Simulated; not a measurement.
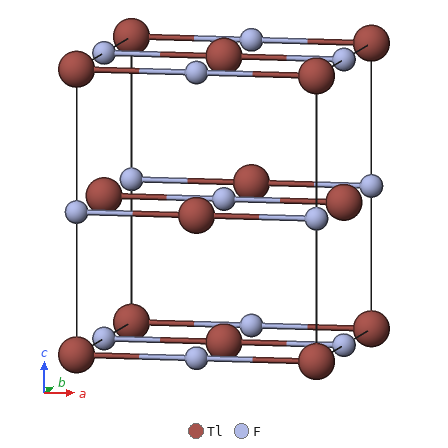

System: TlF, space group Fmmm (No. 69). The picture shows the conventional cell.

Starting cell:
```yaml
crystal:
  lattice:
    - [0.00000, 2.74750, 3.04000]
    - [2.59000, 0.00000, 3.04000]
    - [2.59000, 2.74750, 0.00000]
  atoms:
    - { symbol: Tl, position: [0.00000, 0.00000, 0.00000] }
    - { symbol: F, position: [0.50000, 0.50000, 0.50000] }
```

Calculation: periodic Kohn-Sham DFT of a crystal at fixed atoms, scaled to the stated factor times the given cell; pressure positive in compression. Level: PBE, no spin-orbit coupling.

- method: frozen-core PAW
- relativity: scalar
- k mesh: 9×9×9
- occupations: Fermi–Dirac
- smearing width: 0.03 eV
- wave cutoff: 420 eV
- PAW set: soft_2

V(given) is 21.63 Å³/atom.

What does the calculation give for the pressure against V/V(given)? The V/V(given) takes the values 0.941, 0.980, 1.000, 1.020, 1.060.

The pressure falls from 7.073 GPa at V/V(given) 0.941 to 1.440 GPa at 1.060.

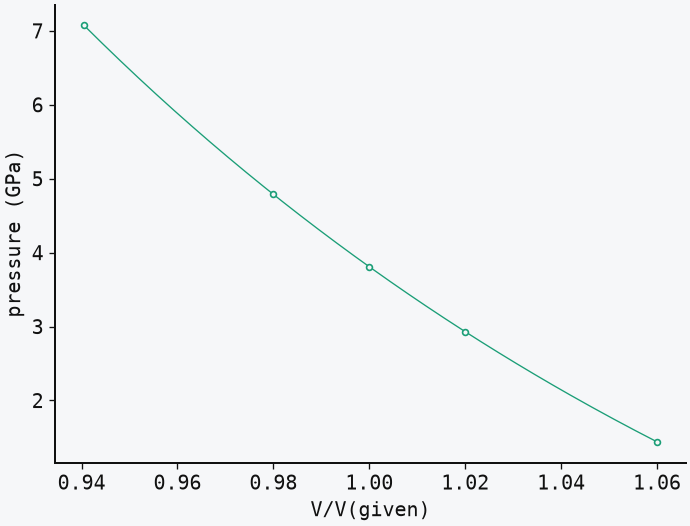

Note: field gradient without spin-orbit coupling on heavy atoms; no spin-orbit coupling on heavy atoms; the volumes run don't bracket the minimum of the energy, so any equilibrium value is extrapolated; the atomic fractions, and in a volume scan the shape, are frozen while scaling, which makes layered, chain and framework solids too stiff.

Run times: 5 timed runs behind this (inputs of 2 atoms) needed 3.7 to 52 s of wall time each (median 12 s), on one thread (processor not recorded). The program was a development build.
